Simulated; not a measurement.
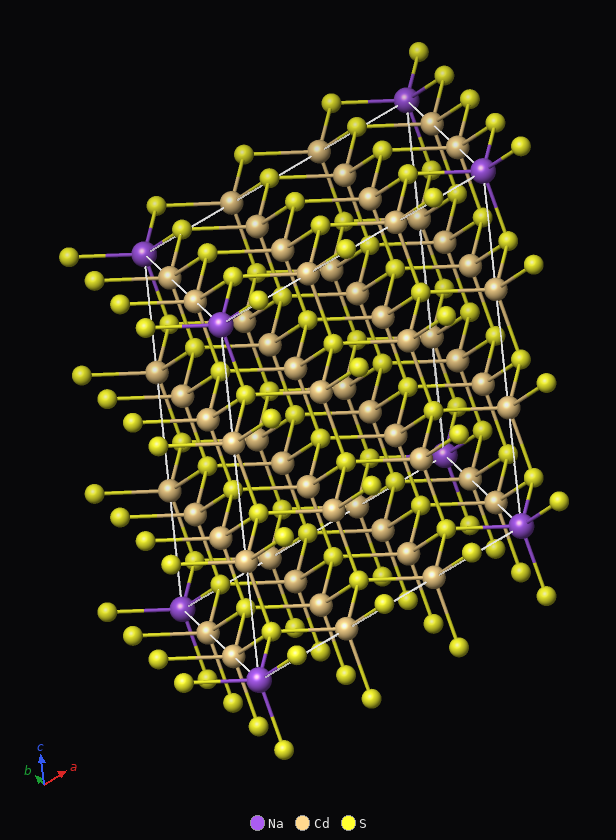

Crystal structure, ball-and-stick style, seen slightly off an axis. The box is the simulation cell; atoms on or close to its faces, edges and corners are drawn wherever they repeat. Some neighbours outside the box are added.

Lattice: a = 12.37 Å, b = 12.37 Å, c = 12.37 Å, α = 60.00°, β = 60.00°, γ = 60.00°.

Treated as bonds: Cd–S up to 3.18 Å, Na–S up to 3.18 Å (cut-off distances).

The composition is NaCd26S27.

Give the crystal system and centring.

Face-centred cubic.

Describe the environment of the Cd atoms.

Four S in a tetrahedral arrangement at about 2.5 Å.

Give the coordination environment of Na.

Four S in a tetrahedral arrangement at about 2.5 Å.

Does the bonding give isolated units, chains, sheets or a framework?

The bonds build a three-dimensional framework.

Starting structure: a structure as deposited in the Crystallography Open Database, repeated into a supercell with a point defect put in. Earlier steps of the study may have refined or changed the cell and positions. An electronic-structure calculation with the program was run on it.

Cost: a run of the calculation behind this (54 atoms in its input) took 56 s of wall time on 4 threads of Arm Neoverse V2, with a peak memory of 6.4 GiB. Launch command: `dft run input.yaml --threads 4 --pin off --max-ram 8192MiB --backend cpu --events-out ev --progress --plain --runs-dir out`. The host was shared with other jobs. The program was a development build.
